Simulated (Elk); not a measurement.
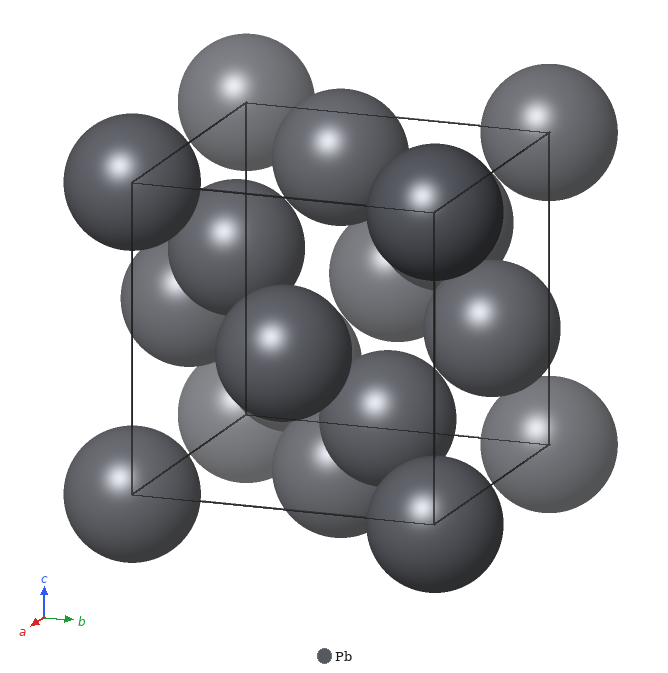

An orthographic space-filling view of the structure, slightly off an axis. One conventional unit cell is framed, with atoms on its boundary repeated.

The element is lead. The space group is Fd-3m (No. 227); the lattice is face-centred cubic. Among the common structure types it is diamond. The cell holds eight atoms. Each Pb atom is coordinated by four Pb in a tetrahedral arrangement.

The model was built from a structure listed in the Materials Project. Earlier steps of the study may have refined or changed the cell and positions. A calculation with Elk used it as input.

The Elk run behind this (2 atoms in its input) needed 83 s of wall time on one thread of Arm Neoverse V1. Command: `OMP_NUM_THREADS=1 elk`. The host was shared with other jobs.
